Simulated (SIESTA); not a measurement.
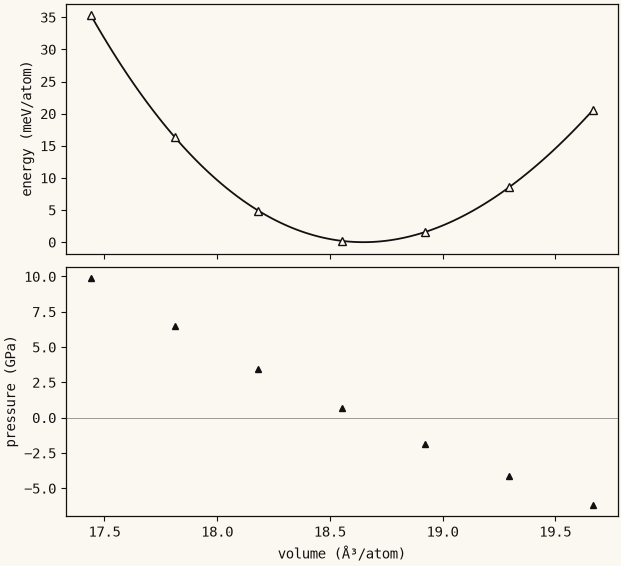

The picture above shows the energy and pressure against volume for SiO₂, space group Imma (No. 74).

Cell as given: a = 7.030 Å, b = 7.030 Å, c = 7.030 Å, α = 136.18°, β = 94.40°, γ = 101.64°; 12 atoms.

How it was computed, with SIESTA 5.4.2: DFT in numerical atomic orbitals with pseudopotentials, no spin polarisation; energies at scaled volumes of the given cell, shape and fractions fixed, counted from the fit's minimum, third-order Birch-Murnaghan fit. Level: LDA.

k mesh 4×4×4; occupations Fermi–Dirac; smearing width 0.05 eV; potentials PseudoDojo 0.4 standard, converted to PSML, two zetas on semicore shells; program settings basis DZP, mesh cutoff 800 Ry.

> What equilibrium volume and bulk modulus follow from the curve?

A third-order Birch–Murnaghan fit gives V0 = 18.65 Å³/atom, B0 = 129 GPa and B′ = 3.9.

> How does the pressure vary with volume?

It falls from 9.89 GPa at volume 17.44 Å³/atom to −6.18 GPa at 19.67 Å³/atom, and changes sign near 18.65 Å³/atom.

Keep in mind: mulliken charges mean little with such far-reaching orbitals; the atomic fractions, and in a volume scan the shape, are frozen while scaling, which makes layered, chain and framework solids too stiff.

The LDA equation of state behind this (12 atoms in its input) took 18 min on one thread of Intel Xeon 6975P-C (Granite Rapids). The host was shared with other jobs, which can slow a run.
